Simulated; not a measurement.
System: C, space group Fd-3m, 2 atoms in the cell.

```
C
1.0
     0.00000    1.78580    1.78580
     1.78580    0.00000    1.78580
     1.78580    1.78580    0.00000
C
2
Direct
  0.50000 0.50000 0.50000
  0.75000 0.75000 0.75000
```

Computed with an electronic-structure code: DFT PBE, scalar-relativistic, plane waves, PAW, no spin polarisation, 12×12×12 k mesh, 420 eV cutoff.

What does rigid-band transport give for the Seebeck coefficient?

At 300 K and 10¹⁹ cm⁻³ the Seebeck coefficient is 336 μV/K for holes and −365 μV/K for electrons. At 300 K it goes from 532 to 41 μV/K for holes and from −562 to −51 μV/K for electrons between 10¹⁸ cm⁻³ and 10²¹ cm⁻³, so its size falls as carriers are added. At 10¹⁹ cm⁻³ the hole value goes from 336 to 476 μV/K on heating to 900 K. The largest power factor over τ is for n type at 10²¹ cm⁻³ and 900 K, about 12 × 10¹¹ W m⁻¹ K⁻² s⁻¹.

The bands are interpolated from a finite k mesh, so the values are approximate.

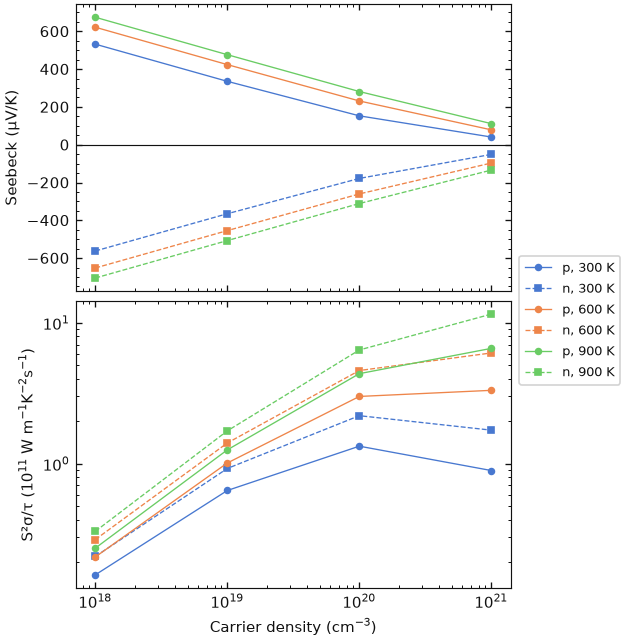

Seebeck coefficient and power factor over the relaxation time against doping (rigid bands, constant relaxation time).

The PBE single point behind this (2 atoms in its input) needed 67 s of wall time on one thread of Intel Xeon 6975P-C (Granite Rapids), with a peak memory of 0.76 GiB. Launch command: `dft run input.yaml --threads 1 --pin off --max-ram 3072MiB --backend cpu --events-out ev --progress --plain --runs-dir out`. The host was shared, and the program was a development build.
